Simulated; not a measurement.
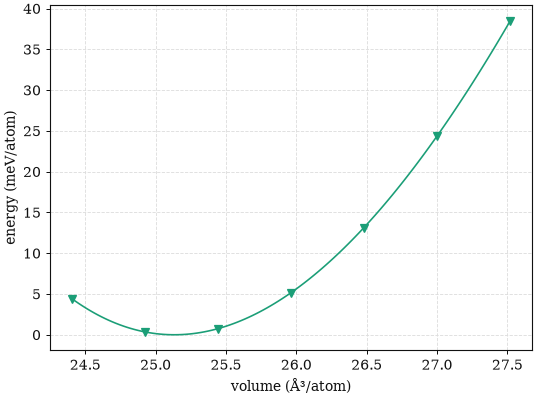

The plot gives the computed energy against volume.

Method: all-electron LAPW DFT, no spin polarisation; energies at scaled volumes of the given cell, shape and fractions fixed, counted from the fit's minimum, third-order Birch-Murnaghan fit. Level: PBEsol.

> For which of these solids was it computed?
A. YSn₃, Pm-3m (No. 221)
B. Cd, P6_3/mmc (No. 194)
C. CsSnI₃, Pm-3m (No. 221)

A, YSn₃: energy from 0.34 meV/atom to 38.49 meV/atom, V0 25.13 Å³/atom, B0 63.9 GPa. The others give: Cd, energy from 0.30 meV/atom to 27.60 meV/atom, V0 20.93 Å³/atom, B0 57.9 GPa; CsSnI₃, energy from 0.01 meV/atom to 23.90 meV/atom, V0 45.83 Å³/atom, B0 18.2 GPa.

For Cd, limits of the calculation: the atomic fractions, and in a volume scan the shape, are frozen while scaling, which makes layered, chain and framework solids too stiff.

Cost: 3 timed runs behind this (PBEsol equation of state; inputs of 4 to 5 atoms) took 20 to 57 s of wall time each, on 2 to 4 threads of various AMD EPYC, Arm Neoverse and Intel Xeon processors. The hosts were shared with other jobs. The program was a development build.
